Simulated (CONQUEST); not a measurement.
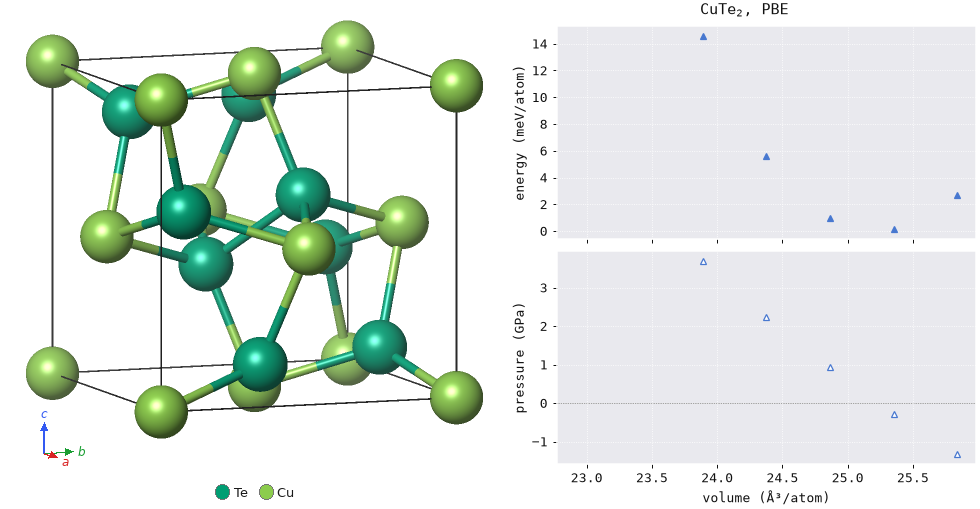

Plotted: energy and pressure against volume for CuTe₂, space group Pa-3 (No. 205). The conventional cell is drawn beside the plot.

Cell as given: a = 6.638 Å, b = 6.638 Å, c = 6.638 Å, α = 90.00°, β = 90.00°, γ = 90.00°; 12 atoms.

Calculation (CONQUEST 1.3): DFT in numerical atomic orbitals with pseudopotentials, no spin polarisation; energies at scaled volumes of the given cell, shape and fractions fixed, counted from the fit's minimum, third-order Birch-Murnaghan fit. Level: PBE.

k mesh 4×4×4; occupations Fermi–Dirac; smearing width 0.05 eV; potentials PseudoDojo NC PBE; program settings basis DZP, grid points 72,72,72.

The points at volume 22.91 Å³/atom and 23.40 Å³/atom are left out of the plot. What values does the calculation give there?

| volume (Å³/atom) | energy (meV/atom) | pressure (GPa) |
| --- | --- | --- |
| 22.91 | 47.56 | 7.26 |
| 23.40 | 28.36 | 5.40 |

Keep in mind: shape and atomic fractions are frozen while scaling, which makes layered, chain and framework solids too stiff.

The PBE equation of state behind this took 19 min of wall time on one thread of Intel Xeon Platinum 8488C (Sapphire Rapids). The host was shared with other jobs, which can slow a run.
